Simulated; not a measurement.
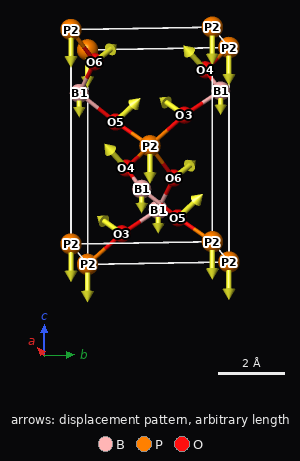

One vibrational mode of a crystal of BPO₄ at the zone centre. The yellow arrows are the displacements of the atoms (eigenvector over the root of the mass), of arbitrary overall length and sign. Style: ball-and-stick. Shown: the conventional cell (2 times the calculation's cell), from a free direction. Lengths and directions refer to the drawn axes.

Level of theory: DFT PBEsol, scalar-relativistic, plane waves, PAW.

Input
```yaml
crystal:
  lattice:
    - [-2.1893113584, 2.1893113584, 3.3333318805]
    - [2.1893113584, -2.1893113584, 3.3333318805]
    - [2.1893113584, 2.1893113584, -3.3333318805]
  atoms:
    - { symbol: B, position: [0.75, 0.25, 0.5] }
    - { symbol: P, position: [0.0, 0.0, 0.0] }
    - { symbol: O, position: [0.3862595946, 0.2647229949, 0.3970248266] }
    - { symbol: O, position: [0.7352770051, 0.1323018318, 0.1215365998] }
    - { symbol: O, position: [0.8676981682, 0.989234768, 0.6029751734] }
    - { symbol: O, position: [0.010765232, 0.6137404054, 0.8784634002] }
basis:
  ecutwfc: 420
kpoints:
  mp_grid: { grid: [8, 8, 8] }
hamiltonian:
  xc: pbesol
scf:
  occupations: { method: fixed }
output:
  eigenvalues: true
phonons:
  method: dfpt
  dielectric: true
  rigid_motions: translations
  eigenvectors: true
```

Command:
```bash
dft run input.yaml --threads 2 --pin off --max-ram 7168MiB --backend cpu --events-out ev --progress --plain --runs-dir out
```

Frequencies are those without the non-analytic (LO–TO) term.

Q: What mode is this, and where does it lie in the spectrum?

A: This is the B mode at 512 cm⁻¹, optical level 4 of 11, counted from below, infrared- and Raman-active by symmetry. It mainly bends the B–O, O–P bonds; the kinetic energy is shared as O 69 %, P 28 %, B 3 %. Its infrared intensity is 8.6 (D/Å)²/amu.

The PBEsol phonon run behind this took 3.7 min on 2 threads of Arm Neoverse V2, with a peak memory of 1.5 GiB. The host was shared, and the program was a development build.
